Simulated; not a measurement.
## Energy of MgO along an even scaling of the cell

System: MgO (P6₃/mmc, 4 atoms in the cell).
Method: Kohn-Sham DFT of a periodic cell, PBE, built-in PAW, no spin polarisation.

The 5 runs differ only in the geometry, by an even scaling of the cell at fixed fractional positions. The structure derives from a Materials Project entry.

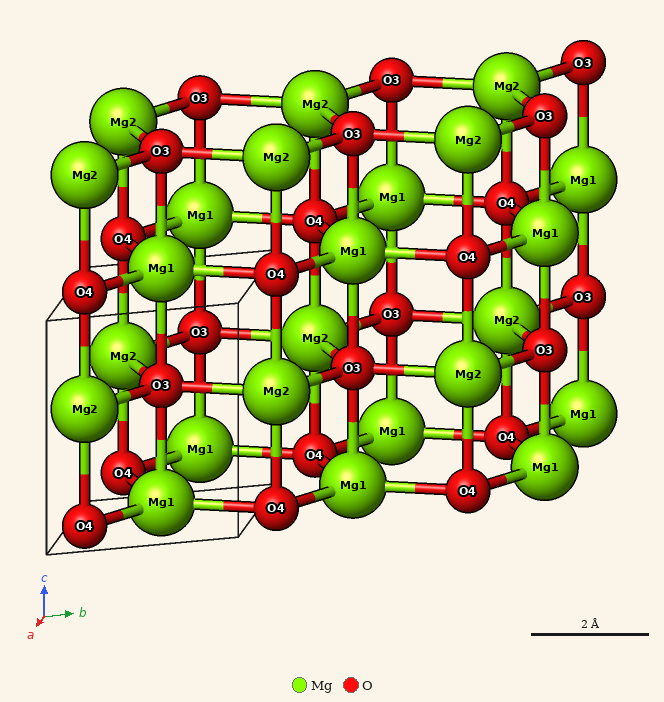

Figure 1. The structure of run 3 (ball-and-stick view of the cell of the calculation, repeated 2 × 3 × 2, seen slightly off an axis; atoms are numbered from 1 in the order of the input).

**Input of run 3**
```yaml
crystal:
  lattice:
    - [3.4863778627, 0.0, 0.0]
    - [-1.7431889314, 3.0192917963, 0.0]
    - [0.0, 0.0, 4.17804122]
  atoms:
    - { symbol: Mg, position: [0.3333333333, 0.6666666667, 0.25] }
    - { symbol: Mg, position: [0.6666666667, 0.3333333333, 0.75] }
    - { symbol: O, position: [0.3333333333, 0.6666666667, 0.75] }
    - { symbol: O, position: [0.6666666667, 0.3333333333, 0.25] }
hamiltonian:
  xc: pbe
  pseudopotentials: { kind: paw }
kpoints:
  mp_grid: { grid: [9, 9, 7] }
scf:
  occupations: { method: fermi_dirac, width: 0.05 }
output:
  forces: true
  stress: true
  eigenvalues: true
```

Command:
```bash
dft run input.yaml --threads 2 --pin off --max-ram 5120MiB --backend cpu --events-out ev --progress --plain --runs-dir out
```

Run 2 differs from it as follows:
```diff
-    - [3.4863778627, 0.0, 0.0]
-    - [-1.7431889314, 3.0192917963, 0.0]
-    - [0.0, 0.0, 4.17804122]
+    - [3.4629786485, 0.0, 0.0]
+    - [-1.7314893243, 2.9990274824, 0.0]
+    - [0.0, 0.0, 4.14999983]
```

**Results, with one run withheld**

| run | volume per atom (Å³) | free energy per atom, from the lowest run given (meV) | pressure (GPa) | gap on the mesh (eV) |
| --- | --- | --- | --- | --- |
| 1 | 10.335 | 43.31 | 14.50 | 3.78 |
| 2 | 10.775 | ? | ? | ? |
| 3 | 10.995 | 5.14 | 4.54 | 3.46 |
| 4 | 11.215 | 0.80 | 1.83 | 3.35 |
| 5 | 11.435 | 0.00 | −0.63 | 3.26 |

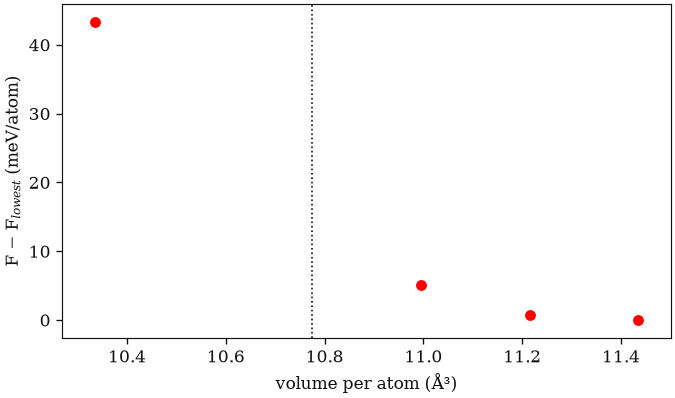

Figure 2. Free energy per atom of the runs given; the dotted line marks run 2.

Fit the runs given and predict run 2.

A quadratic polynomial in V^(−2/3) (the Birch–Murnaghan form), fitted to the 4 runs given, misses them by under 0.01 meV per atom. With x = V^(−2/3) − 0.20240 Å⁻², it reads F = 5.5155 + 2393.1 x + 2.543e+05 x² (meV per atom). At run 2 it gives 13.40 meV per atom, and the run itself gives 13.40. The slope of the fit gives a pressure −dF/dV of 7.53 GPa there, and the run prints 7.54 GPa. The fit has its minimum at 11.376 Å³ per atom, where V d²F/dV² gives 124 GPa. Cell shape and fractional positions are held, so this is the stiffness under even scaling; the relaxed bulk modulus wasn't computed. The gap on the mesh goes, without turning, from 3.78 eV in run 1 to 3.26 eV in run 5; run 2 has 3.56 eV. These are gaps of this functional on this mesh, which can miss the band edges; they aren't the measured gap.

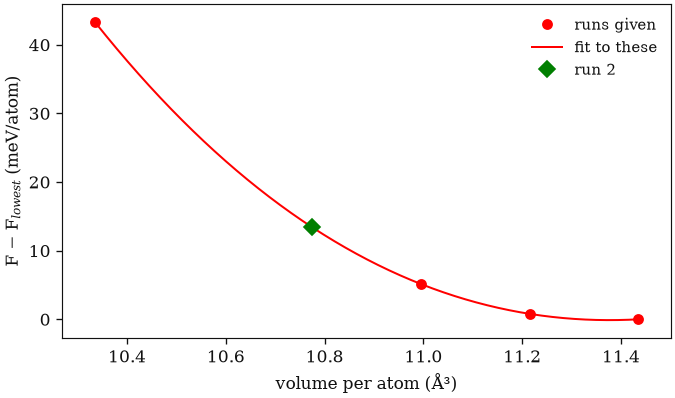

Figure 3. The fit and the withheld run.

**Output, shortened to warnings, some set-up lines, iterations and results (run 2)**
```
Basis set: ecut = 420 eV, 823 PW (Γ), exchange–correlation on 48×48×60 points (8 copies of the dense FFT grid, shifted against one another)
Symmetry: 24 space group operations
k-points: 48 of 567
Initial density: superposition of atomic densities (neutral atoms: chi_scale 0, normalization atom), corrected by the library's trained network
[...]
SCF iter   1: F=—  HF=-4988.084615 eV  |F-HF|=—  |Δ(HF+E_count)|=         —  Δρ=1.22e-3  dr2=2.77e-4  ethr=1.77e-3  ⟨swp⟩=5.6  Hψ=4487  notcnv=0
SCF iter   2: F=—  HF=-4988.084441 eV  |F-HF|=—  |Δ(HF+E_count)|=   1.74e-4  Δρ=6.08e-4  dr2=7.70e-5  ethr=8.65e-7  ⟨swp⟩=2.2  Hψ=2147  notcnv=0
SCF iter   3: F=—  HF=-4988.084950 eV  |F-HF|=—  |Δ(HF+E_count)|=   5.09e-4  Δρ=2.34e-4  dr2=1.68e-5  ethr=2.41e-7  ⟨swp⟩=3.0  Hψ=1879  notcnv=0
SCF iter   4: F=—  HF=-4988.084967 eV  |F-HF|=—  |Δ(HF+E_count)|=   1.71e-5  Δρ=5.52e-5  dr2=9.30e-7  ethr=5.25e-8  ⟨swp⟩=2.9  Hψ=1660  notcnv=0
SCF iter   5: F=—  HF=-4988.084968 eV  |F-HF|=—  |Δ(HF+E_count)|=   1.42e-7  Δρ=3.01e-5  dr2=2.62e-7  ethr=2.91e-9  ⟨swp⟩=2.0  Hψ=1728  notcnv=0
SCF iter   6: F=-4988.084968 eV  HF=-4988.084968 eV  |F-HF|=1.28e-8  |Δ(HF+E_count)|=   9.24e-8  Δρ=6.47e-6  dr2=1.27e-8  ethr=3.13e-10  ⟨swp⟩=5.0  Hψ=3867  notcnv=0
SCF 1 converged in 6 iterations: F = -4988.084968 eV  dr2 = 1.27e-8
SCF converged after 6 iterations
Free energy (F): -4988.084968 eV
Harris-Foulkes:  -4988.084968 eV  (|F-HF|=1.28e-8)
Internal energy: -4988.084968 eV  (E = F + TS)
E sigma→0 (E₀):  -4988.084968 eV
Fermi energy:    8.227516 eV
--- Per-component energies (eV) ---
  E_band       = -638.106964
  E_kinetic    = 511.624777
  E_local      = -3623.946929  (includes V_loc(G=0)·N_el)
  E_nonlocal   = 285.975209
  E_hartree    = 1290.954406
  E_xc         = -210.263032
  E_vxc        = -269.370669  (∫ρ·V_xc dr)
  E_paw        = -899.865530  (= ΣΔE_a)
  E_vpaw       = -124.304743  (= ΣTr[D̂ρ^β])
  E_aug_tail   = 0.005008  (compensation charges beyond the density's cutoff)
  E_ewald      = -2342.568877
  E_smearing   = -0.000000  (= −TS)
  E_closure    = 0.000000  (closes the sum)
  Σ components = -4988.084968   (vs F -4988.084968, Δ=0.00e0)
--- Forces (eV/Å), atoms counted from 1 ---
  atom   1  Mg     0.00000000     0.00000000     0.00000000
  atom   2  Mg    -0.00000000     0.00000000     0.00000000
  atom   3  O      0.00000000    -0.00000000     0.00000000
  atom   4  O     -0.00000000     0.00000000     0.00000000
  max |Σ_I F_I| component: 5.78e-19 eV/Å
--- Stress (GPa, compression-positive) ---
        7.087749      -0.000000       0.000000
       -0.000000       7.087749       0.000000
        0.000000       0.000000       8.429969
  P = ⅓ Tr σ = 7.5352 GPa (75.352 kbar)
```

Time and hardware: 5 timed runs behind this (PBE single point; inputs of 4 atoms) needed 1.4 to 1.7 s of wall time each (median 1.6 s), on 2 threads of Intel Xeon at 2.7 GHz. The hosts were shared with other jobs. The program was a development build.
